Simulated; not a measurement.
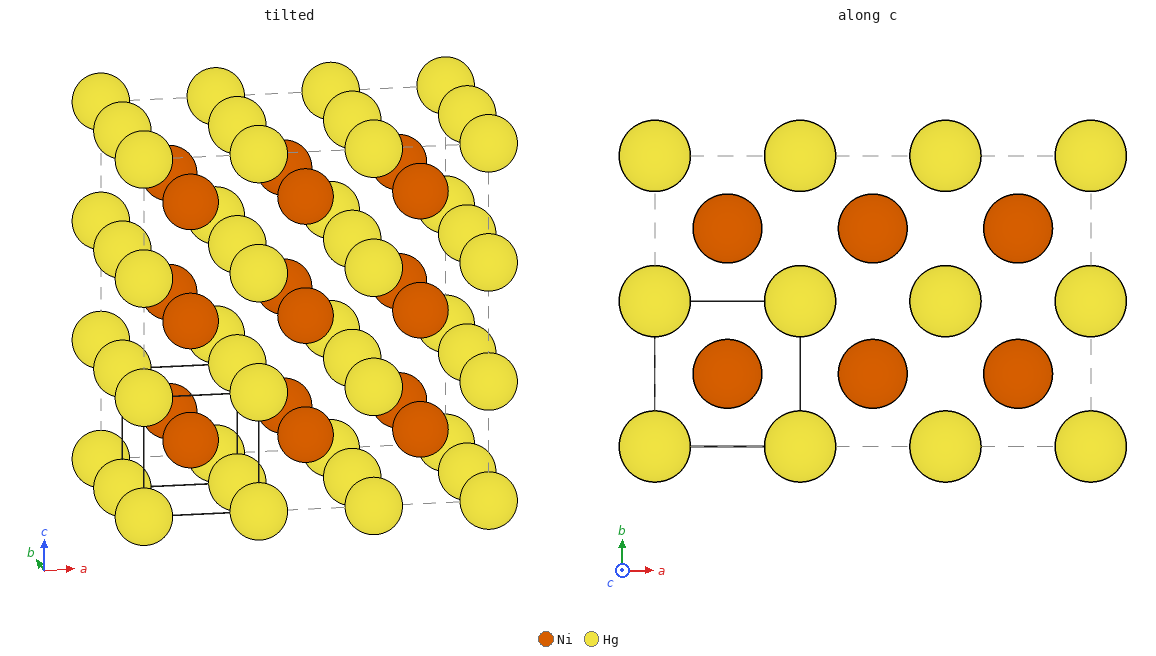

View slightly off an axis and along the c axis, drawn as a spheres-only model. A block of 3×2×3 cells is shown, with one conventional unit cell in solid outline. Cell: a = 2.984 Å, b = 2.984 Å, c = 3.140 Å, α = 90.00°, β = 90.00°, γ = 90.00°.

Chemical formula NiHg. The structure has P4/mmm (No. 123) symmetry and a primitive tetragonal lattice. With Z = 1, the cell contains 1 Ni, 1 Hg.

Its origin is a structure as deposited in the Crystallography Open Database. Earlier steps of the study may have refined or changed the cell and positions. An electronic-structure calculation with the program was run on it.

At this level of theory the cell isn't at rest (compressed, at 13 GPa), so its distances can differ from those at equilibrium, the more so the softer the solid.

Timing: the run behind this (2 atoms in its input) needed 95 s on one thread of Arm Neoverse V1, with a peak memory of 0.56 GiB. The host was shared with other jobs. The program was a development build.
